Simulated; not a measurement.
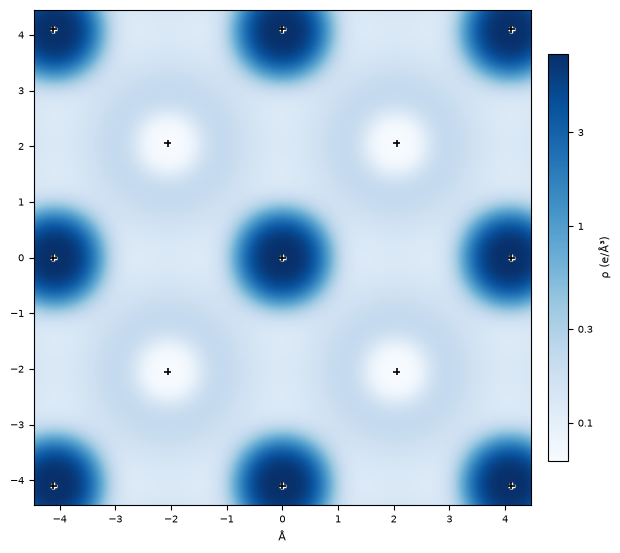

The valence pseudo-density on a plane through atoms (crosses mark nuclei in the plane).

Computed with an electronic-structure code, DFT PBE, scalar-relativistic, plane waves, PAW.

Candidates:
A. Si, a = 5.47 Å, b = 5.47 Å, c = 5.47 Å, α = 90.00°, β = 90.00°, γ = 90.00°. Space group Fd-3m; a cell that goes back to a database of computed crystals (as listed there, or changed since), not necessarily the ambient phase.
B. ScAl3, a = 4.11 Å, b = 5.80 Å, c = 5.80 Å, α = 89.96°, β = 90.00°, γ = 90.00°. Space group P4/mmm; a cell that goes back to a database of computed crystals (as listed there, or changed since), not necessarily the ambient phase.
C. Al8Ga9N19 (cell charge +1, with a compensating background) (cell with a defect), a = 7.53 Å, b = 7.53 Å, c = 7.53 Å, α = 78.44°, β = 78.44°, γ = 78.44°. The program warned that a starting moment wasn't kept; spin-polarised.

Q: Which candidate gave the map?

A: Candidate B: ScAl3 on the (011) plane of the calculation cell, which holds Sc and Al. Sc–Al (2.90 Å): ρ is about 0.17 e/Å³ halfway.

Wall times: PBE cell relaxation (2 runs, 2 to 8 atoms), 2.1 s to 2.4 min each on 2 to 4 threads; PBE relaxation (36 atoms), 94 s on 4 threads. They ran on various Arm Neoverse processors. The times give a sense of scale, and aren't a controlled comparison. The hosts were shared, so the times are rough. The program was a development build.
